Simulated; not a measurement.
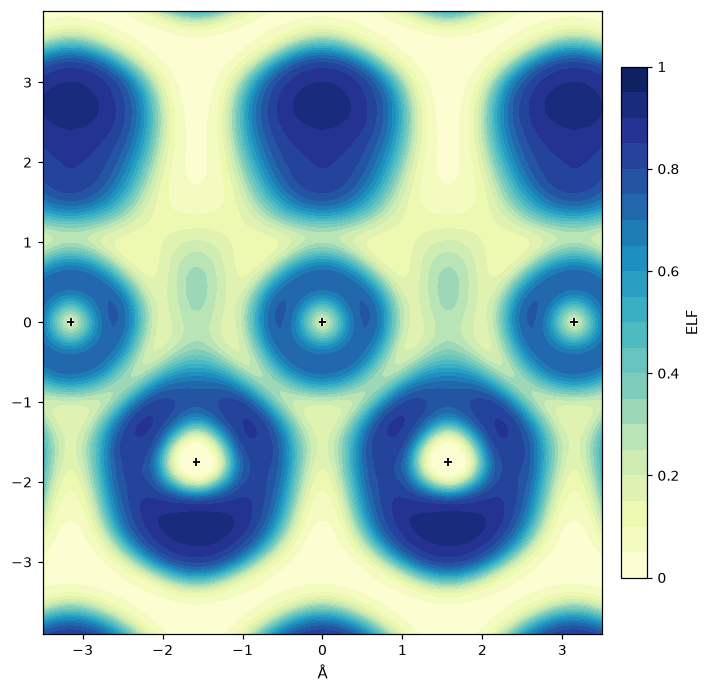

The electron localisation function on a plane through atoms (crosses mark nuclei in the plane).

These are results of an electronic-structure code, DFT, LDA, PAW with the program's default frozen-core files, scalar-relativistic, not measurements.

Candidates:
A. NbN, a = 2.97 Å, b = 2.97 Å, c = 5.59 Å, α = 90.00°, β = 90.00°, γ = 120.00°. Space group P6₃/mmc; changed on purpose from its base cell (zz strain of +1 %, PAW files); computed pressure about −13 GPa in this cell.
B. SnO$_{2}$, a = 4.88 Å, b = 4.88 Å, c = 3.19 Å, α = 90.00°, β = 90.00°, γ = 90.00°. Space group P4₂/mnm; changed on purpose from its base cell (equal xx and yy strain of +3 %, PAW files); computed pressure about −11 GPa in this cell.
C. MoS$_{2}$, a = 3.15 Å, b = 3.16 Å, c = 6.37 Å, α = 89.61°, β = 75.86°, γ = 60.43°. Space group P1; changed on purpose from its base cell (equal xy, yz and zx shear strains of +1 %, PAW files); not relaxed (largest force 0.9 eV/Å); computed without spin polarisation.

Which candidate gave the map?

Answer. Candidate C: MoS$_{2}$ on the (011) plane of the conventional cell, which holds Mo and S. Mo–S (2.35 Å): the ELF peaks at about 0.85 in the valence shell of S, 0.8 Å from its nucleus, and is about 0.45 at the midpoint.

Cost: 3 timed runs behind this (inputs of 3 to 6 atoms) took 3 s to 2.2 min of wall time each, on 1 to 2 threads of Arm Neoverse V2 or Intel Xeon Platinum 8488C (Sapphire Rapids). Launch command of the longest: `dft run input.yaml --threads 1 --pin off --max-ram 4096MiB --backend cpu --events-out ev --progress --plain --runs-dir out`. The hosts were shared, and the program was a development build.
